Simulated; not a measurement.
**Band-structure calculation, with input and output: K2PtH6 (part 2 of 2)**

K2PtH6 (Fm-3m, 9 atoms in the cell); DFT, r2SCAN+rVV10, plane waves, PAW, no spin polarisation; cutoff 500 eV, 6×6×6 k-mesh, Fermi–Dirac smearing of 0.03 eV. The structure derives from a Materials Project entry. The geometry comes from this level: r2scan-rvv10.

Geometry of the input (Å; fractional positions):
```
0.0000  4.0161  4.0161
4.0161  0.0000  4.0161
4.0161  4.0161  0.0000
K  0.7500  0.7500  0.7500
K  0.2500  0.2500  0.2500
H  0.7957  0.7957  0.2043
H  0.2043  0.7957  0.2043
H  0.7957  0.2043  0.2043
H  0.2043  0.2043  0.7957
H  0.7957  0.2043  0.7957
H  0.2043  0.7957  0.7957
Pt 0.0000  0.0000  0.0000
```

## File bands.tsv, continued
```
2.570022	-100.758061	-54.314390	-54.314390	-54.314382	-30.760661	-30.760661	-13.674979	-13.641871	-13.529328	-13.529328	-13.427094	-13.422049	-6.692098	-6.242447	-6.157489	-3.061722	-3.061722	-2.955044	-2.584054	-2.584054	-2.344402	2.618183	4.333173	5.905351	5.905351	7.207547	7.207547
```

## File rho_z.tsv
```
# z_ang	rho[e/angstrom^3]
# format = dft-planar-average/11
# lattice	0.000000000	4.016075632	4.016075632
# lattice	4.016075632	0.000000000	4.016075632
# lattice	4.016075632	4.016075632	0.000000000
# sites	9
# site	19	6.024113448	6.024113448	6.024113448
# site	19	2.008037816	2.008037816	2.008037816
# site	1	4.016075632	4.016075632	6.390966074
# site	1	4.016075632	1.641185190	4.016075632
# site	1	1.641185190	4.016075632	4.016075632
# site	1	4.016075632	4.016075632	1.641185190
# site	1	4.016075632	6.390966074	4.016075632
# site	1	6.390966074	4.016075632	4.016075632
# site	78	0.000000000	0.000000000	0.000000000
0.000000	6.203621e-1
0.118325	6.085575e-1
0.236650	5.768634e-1
0.354974	5.342681e-1
0.473299	4.905770e-1
0.591624	4.536213e-1
0.709949	4.287029e-1
0.828273	4.179991e-1
0.946598	4.193466e-1
1.064923	4.251869e-1
1.183248	4.249204e-1
1.301572	4.122115e-1
1.419897	3.886751e-1
1.538222	3.584610e-1
1.656547	3.230681e-1
1.774871	2.825430e-1
1.893196	2.379322e-1
2.011521	1.919217e-1
2.129846	1.482993e-1
2.248170	1.105002e-1
2.366495	8.050174e-2
2.484820	5.871161e-2
2.603145	4.439453e-2
2.721470	3.642381e-2
2.839794	3.388652e-2
2.958119	3.642381e-2
3.076444	4.439453e-2
3.194769	5.871161e-2
3.313093	8.050174e-2
3.431418	1.105002e-1
3.549743	1.482993e-1
3.668068	1.919217e-1
3.786392	2.379322e-1
3.904717	2.825430e-1
4.023042	3.230681e-1
4.141367	3.584610e-1
4.259691	3.886751e-1
4.378016	4.122115e-1
4.496341	4.249204e-1
4.614666	4.251869e-1
4.732991	4.193466e-1
4.851315	4.179991e-1
4.969640	4.287029e-1
5.087965	4.536213e-1
5.206290	4.905770e-1
5.324614	5.342681e-1
5.442939	5.768634e-1
5.561264	6.085575e-1
```

## File v_z.tsv
```
# z_ang	v_es[eV]	v_tot[eV]
# format = dft-planar-average/11
# xc	r2scan
# density_cutoff_ev	2500
# datasets	K=:simpson_from_first_knot:soft:shift=0	H=:simpson_from_first_knot:soft	Pt=:simpson_from_first_knot:soft:shift=0
# lattice	0.000000000	4.016075632	4.016075632
# lattice	4.016075632	0.000000000	4.016075632
# lattice	4.016075632	4.016075632	0.000000000
# sites	9
# site	19	6.024113448	6.024113448	6.024113448
# site	19	2.008037816	2.008037816	2.008037816
# site	1	4.016075632	4.016075632	6.390966074
# site	1	4.016075632	1.641185190	4.016075632
# site	1	1.641185190	4.016075632	4.016075632
# site	1	4.016075632	4.016075632	1.641185190
# site	1	4.016075632	6.390966074	4.016075632
# site	1	6.390966074	4.016075632	4.016075632
# site	78	0.000000000	0.000000000	0.000000000
0.000000	9.805356e-2	-9.113019e0
0.118325	1.472843e-1	-9.128164e0
0.236650	2.764515e-1	-9.145198e0
0.354974	4.535644e-1	-9.137653e0
0.473299	6.353507e-1	-9.131542e0
0.591624	8.068902e-1	-9.133225e0
0.709949	8.085294e-1	-9.300880e0
0.828273	5.888919e-1	-9.680827e0
0.946598	3.296311e-1	-1.006902e1
1.064923	1.426383e-1	-1.030227e1
1.183248	1.950704e-1	-1.018476e1
1.301572	5.976901e-1	-9.621782e0
1.419897	1.255048e0	-8.698743e0
1.538222	2.048603e0	-7.543147e0
1.656547	2.812246e0	-6.351511e0
1.774871	3.392863e0	-5.271713e0
1.893196	3.923979e0	-4.179645e0
2.011521	4.473041e0	-2.997778e0
2.129846	5.004120e0	-1.786453e0
2.248170	5.493619e0	-6.463659e-1
2.366495	5.903821e0	3.806470e-1
2.484820	6.209611e0	1.123606e0
2.603145	6.402656e0	1.414565e0
2.721470	6.501574e0	1.490265e0
2.839794	6.530511e0	1.529823e0
2.958119	6.501574e0	1.490265e0
3.076444	6.402656e0	1.414565e0
3.194769	6.209611e0	1.123606e0
3.313093	5.903821e0	3.806470e-1
3.431418	5.493619e0	-6.463659e-1
3.549743	5.004120e0	-1.786453e0
3.668068	4.473041e0	-2.997778e0
3.786392	3.923979e0	-4.179645e0
3.904717	3.392863e0	-5.271713e0
4.023042	2.812246e0	-6.351511e0
4.141367	2.048603e0	-7.543147e0
4.259691	1.255048e0	-8.698743e0
4.378016	5.976901e-1	-9.621782e0
4.496341	1.950704e-1	-1.018476e1
4.614666	1.426383e-1	-1.030227e1
4.732991	3.296311e-1	-1.006902e1
4.851315	5.888919e-1	-9.680827e0
4.969640	8.085294e-1	-9.300880e0
5.087965	8.068902e-1	-9.133225e0
5.206290	6.353507e-1	-9.131542e0
5.324614	4.535644e-1	-9.137653e0
5.442939	2.764515e-1	-9.145198e0
5.561264	1.472843e-1	-9.128164e0
```

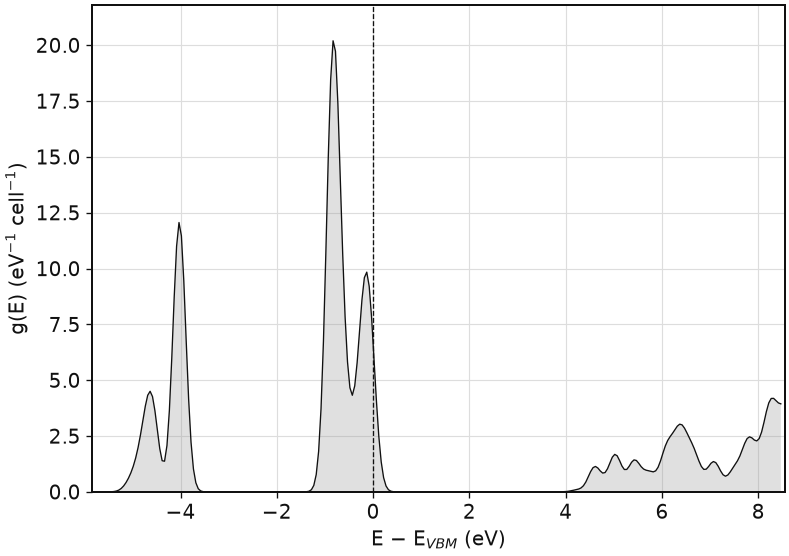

*Density of states (the curve is built from the levels of the k mesh with Gaussians 0.3 eV wide, which also blur the band edges), with energies from the valence-band top.*

There is a gap of 4.25 eV on the k-point mesh. Small ripples come from the finite k-point mesh.

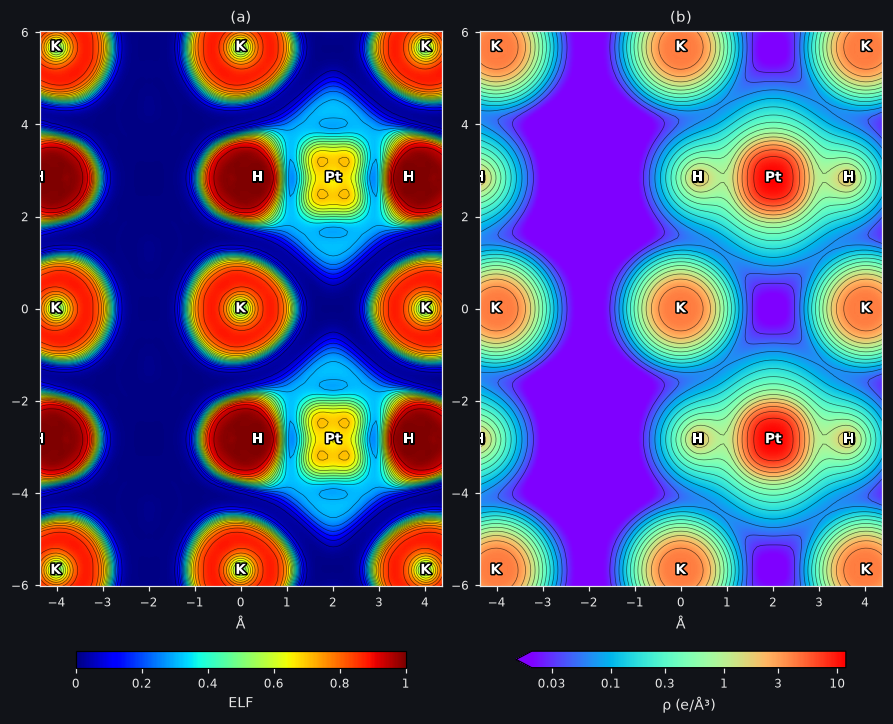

*(a) electron localisation function; (b) valence charge density (pseudo) on the (110) plane of the conventional cell.*

Atoms in the plane: K, H and Pt. Pt–H (1.64 Å): ρ is about 1.8 e/Å³ halfway, with its minimum of 0.95 e/Å³ about 1.1 Å from Pt; the ELF climbs to about 1 towards the hydrogen, as it does in any bond to H. K–H (2.86 Å): ρ is about 0.07 e/Å³ halfway, with its minimum of 0.06 e/Å³ about 1.6 Å from K; the ELF climbs to about 1 towards the hydrogen. Away from the nuclei the density in this plane falls to 0.004 e/Å³ at its lowest. The strong features right at K and Pt lie inside the PAW spheres (semicore, d or f shells) and say nothing about bonding. The fields are those of the smooth PAW valence density.

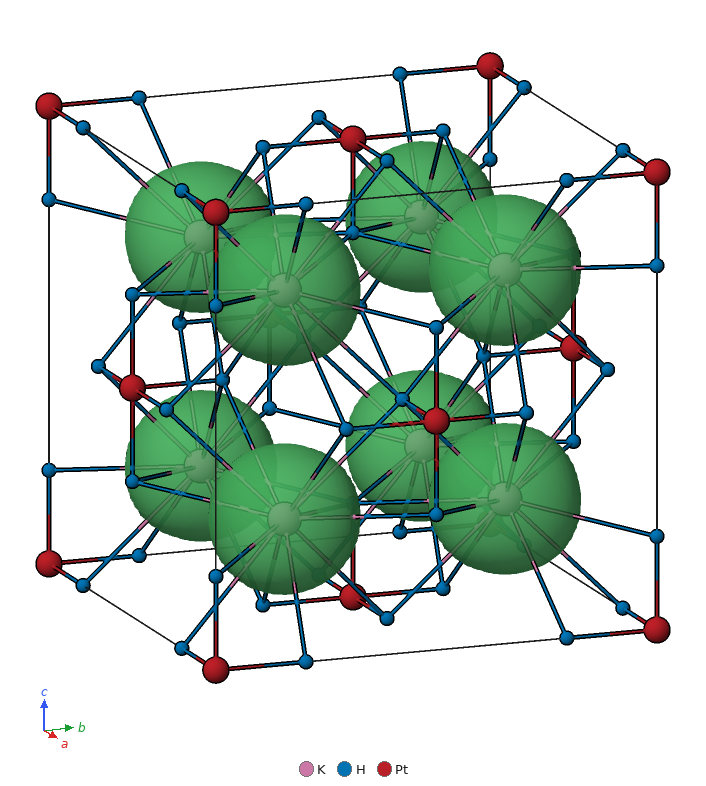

*Isosurface of the valence charge density (pseudo) at 0.1 e/Å³ (green), seen slightly off an axis. Sticks mark near contacts. The outline is the cell set on symmetry axes.*

At this value the density breaks into separate islands; it holds about 95 % of the electrons treated as valence (semicore included). It is pinched off along the K–H (2.86 Å) contacts. On the grid the lowest density along these lines, outside the cores, is 0.95 e/Å³ (Pt–H, 1.64 Å) and 0.06 e/Å³ (K–H, 2.86 Å).

Run time: the r2SCAN+rVV10 single point behind this (9 atoms in its input) took 6.9 s (wall time) on 4 threads of Arm Neoverse V1, with a peak memory of 0.94 GiB. The command was `dft run input.yaml --threads 4 --pin off --max-ram 4608MiB --backend cpu --events-out ev --progress --plain --runs-dir out`. The host was shared with other jobs. The program was a development build.
